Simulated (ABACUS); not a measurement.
## A series of single points on Tm

System: Tm (1 atom in the cell).
Method: Kohn-Sham DFT of a periodic cell, PBE, PseudoDojo NC SR 0.4.1 PBE standard, lanthanides 3+ (f in core), spin-polarised (ABACUS 3.10.1).

The 7 runs differ only in the geometry, by an even scaling of the cell at fixed fractional positions. The structure derives from a Materials Project entry.

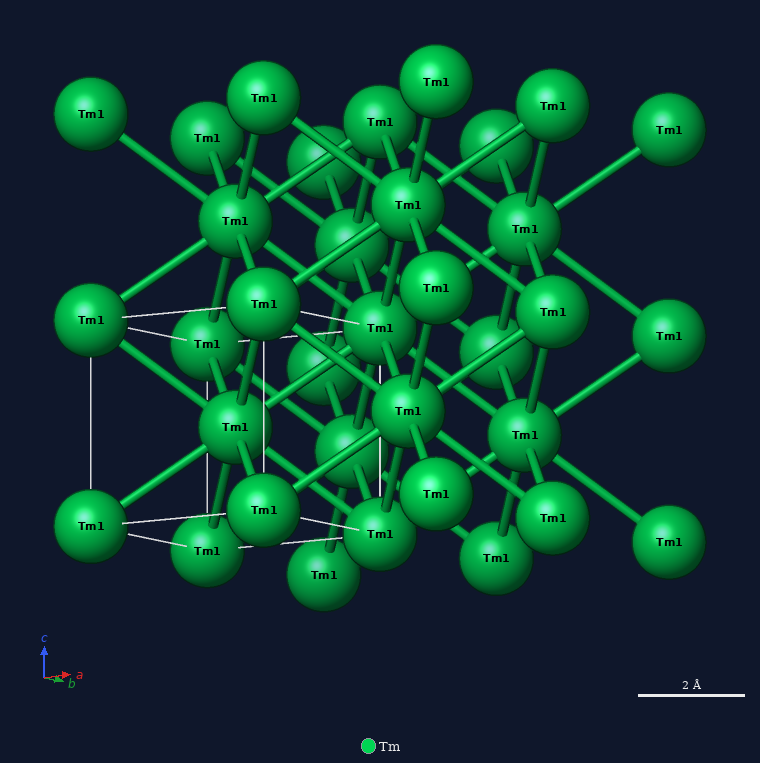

Figure 1. The structure of run 4 (ball-and-stick view of the cell 2 times as large as that of the calculation, set on its symmetry axes, repeated 2 × 2 × 2, seen at an oblique angle; atoms are numbered from 1 in the order of the input).

**Input of run 4**
```
INPUT_PARAMETERS
suffix              Tm
calculation         scf
basis_type          lcao
pseudo_dir          ./
orbital_dir         ./
symmetry            1
dft_functional      pbe
ecutwfc             100
pseudo_rcut         10
nspin               2
nbands              10
ks_solver           genelpa
smearing_method     fd
smearing_sigma      0.00367493
scf_thr             1e-07
scf_nmax            100
mixing_type         broyden
mixing_beta         0.4
cal_force           1
cal_stress          1
out_mul             1
```

**File STRU of run 4**
```
ATOMIC_SPECIES
Tm 168.9342 Tm.upf

NUMERICAL_ORBITAL
Tm_confined-atom_8au_3s2p2d1f.orb

LATTICE_CONSTANT
1.8897261246

LATTICE_VECTORS
-1.9705499473 1.9705499473 1.9705499473
1.9705499473 -1.9705499473 1.9705499473
1.9705499473 1.9705499473 -1.9705499473

ATOMIC_POSITIONS
Direct

Tm
0.0
1
0.0000000000 0.0000000000 0.0000000000 1 1 1 mag 0
```

**File KPT of run 4**
```
K_POINTS
0
Gamma
10 10 10 0 0 0
```

Command:
```bash
OMP_NUM_THREADS=1 mpirun -np 4 abacus > log
```

Lattice vectors (Å) and fractional positions of run 4:
```
  -1.970550    1.970550    1.970550
   1.970550   -1.970550    1.970550
   1.970550    1.970550   -1.970550
Tm  0.000000  0.000000  0.000000
```

Run 6 differs from it as follows:
```diff
--1.9705499473 1.9705499473 1.9705499473
-1.9705499473 -1.9705499473 1.9705499473
-1.9705499473 1.9705499473 -1.9705499473
+-1.9964812098 1.9964812098 1.9964812098
+1.9964812098 -1.9964812098 1.9964812098
+1.9964812098 1.9964812098 -1.9964812098
```

**Results, with one run withheld**

```tsv
run	volume per atom (Å³)	free energy per atom, from the lowest run given (meV)	pressure (GPa)
1	28.771	9.96	2.31
2	29.383	3.11	1.29
3	29.995	0.00	0.35
4	30.607	0.38	−0.53
5	31.219	3.98	−1.34
6	31.831	?	?
7	32.444	19.91	−2.79
```

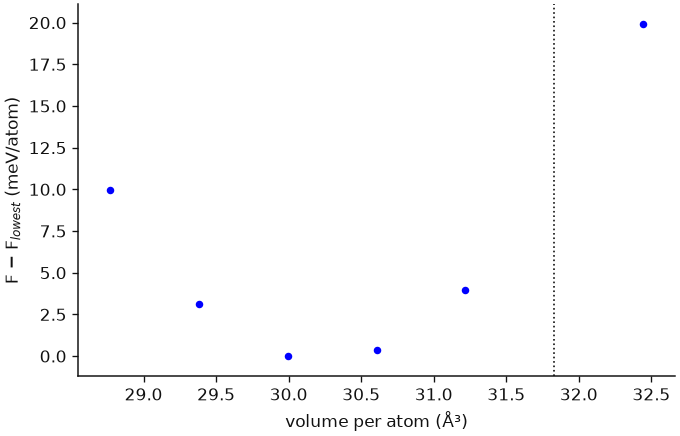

Figure 2. Free energy per atom of the runs given; the dotted line marks run 6.

Estimate the energy of run 6 from the others.

A cubic polynomial in V^(−2/3) (the Birch–Murnaghan form), fitted to the 6 runs given, misses them by under 0.01 meV per atom. With x = V^(−2/3) − 0.10275 Å⁻², it reads F = −0.17063 − 520.26 x + 8.7688e+05 x² − 5.0777e+06 x³ (meV per atom). At run 6 it gives 10.56 meV per atom, and the run itself gives 10.56. The slope of the fit gives a pressure −dF/dV of −2.09 GPa there, and the run prints −2.09 GPa. The fit has its minimum at 30.230 Å³ per atom, where V d²F/dV² gives 43.6 GPa: the bulk modulus at this level, since symmetry fixes the shape and the positions.

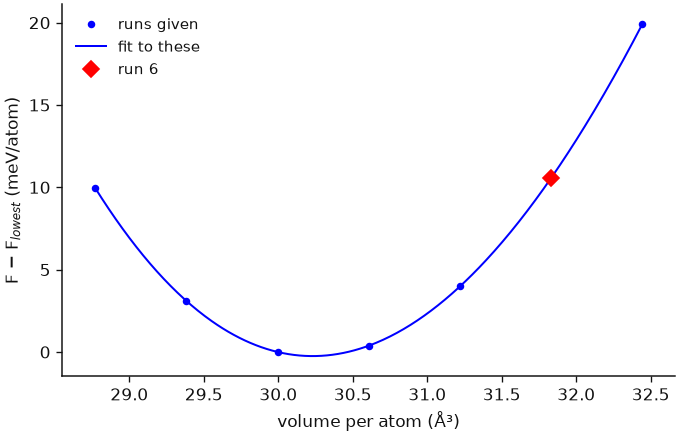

Figure 3. The fit and the withheld run.

**Some lines of the output (run 6)**
```
[...]
 E_Fermi        0.7112167530         9.6766003544
 E_Fermi        0.7112380563         9.6768901997
 E_Fermi        0.7112250692         9.6767135010
 E_Fermi        0.7112245583         9.6767065505
 E_Fermi        0.7112239155         9.6766978048
 E_Fermi        0.7112232435         9.6766886622
 E_Fermi        0.7112233456         9.6766900505
 E_Fermi        0.7112233485         9.6766900909
 E_KS(sigma->0) -91.7070340037       -1247.7382091299
 E_Fermi        0.7112233246         9.6766897657
 final etot is -1247.7483641 eV
 EFERMI = 9.6766897657 eV
 TOTAL-PRESSURE: -20.935824 KBAR
 !FINAL_ETOT_IS -1247.7483640587824993 eV
```

Notes: Points of doubt noted for this run: f electrons in core; home made orbitals.

Wall times: PBE single point, 15 s; PBE equation of state (6 runs), 14 to 17 s each. They ran on 4 MPI ranks of AMD EPYC 7B13 (Zen 3). Each time covers all that its run computed. The hosts were shared with other jobs.
